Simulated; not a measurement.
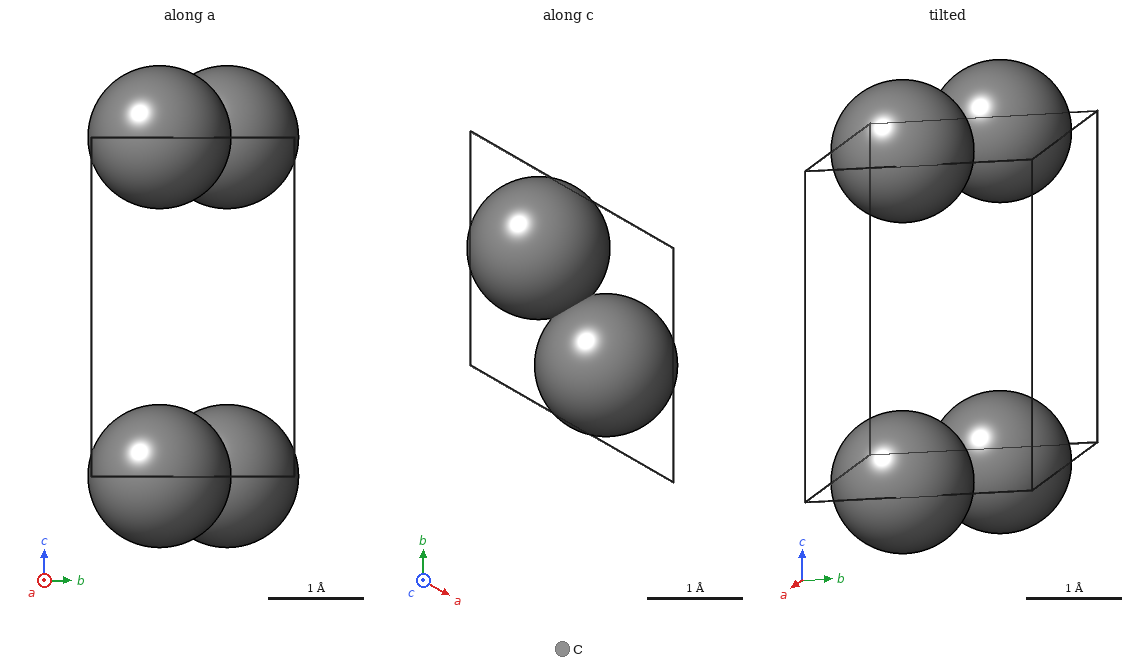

The image is a space-filling drawing of a crystal, viewed along the a axis, along the c axis and slightly off an axis. The edges of the conventional unit cell are marked. Cell: a = 2.465 Å, b = 2.465 Å, c = 3.567 Å, α = 90.00°, β = 90.00°, γ = 120.00°.

The element is carbon. The atoms follow space group P6/mmm (No. 191); the Bravais lattice is primitive hexagonal. The cell holds two atoms. The C atoms are each bonded to three C in a trigonal planar arrangement at about 1.4 Å.

The model was built from a structure listed in the Materials Project. It is drawn as it came out of a relaxation with the program, DFT PBE+D3(BJ), scalar-relativistic, plane waves, PAW.

A run of the PBE+D3(BJ) cell relaxation behind this (2 atoms in its input) needed 1.6 s (wall time) on 4 threads of AMD EPYC 7B13 (Zen 3), with a peak memory of 0.39 GiB. The host was shared with other jobs. The program was a development build.
